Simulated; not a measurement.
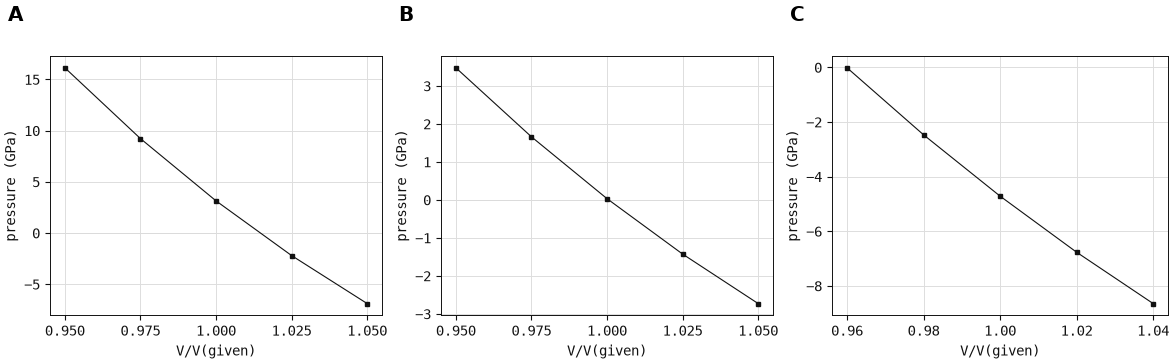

Each panel shows the pressure against V/V(given) for one of these solids: Be, P6_3/mmc (No. 194), 8.2 Å³/atom; TiRu, Pm-3m (No. 221), 14.4 Å³/atom; TiSi, F-43m (No. 216), 24.3 Å³/atom.

How it was computed, with an electronic-structure code: periodic Kohn-Sham DFT of a crystal at fixed atoms, scaled to the stated factor times the given cell; pressure positive in compression. Level: PBE.

> Which panel belongs to which solid?

A is TiRu (pressure from −6.9 GPa to 16.1 GPa); B is TiSi (pressure from −2.727 GPa to 3.478 GPa); C is Be (pressure from −8.644 GPa to −0.014 GPa).

For Be, limits of the calculation: no gap: field gradients move with the k mesh; the volumes run don't bracket the minimum of the energy, so any equilibrium value is extrapolated; the atomic fractions, and in a volume scan the shape, are frozen while scaling, which makes layered, chain and framework solids too stiff.

For TiSi, limits of the calculation: small gap, it may come from the mesh.

Cost: 15 timed runs behind this (inputs of 2 atoms) took 2.2 to 54 s of wall time each (median 4.9 s), on one thread of Arm Neoverse V1. The hosts were shared, so the times are rough. The program was a development build.
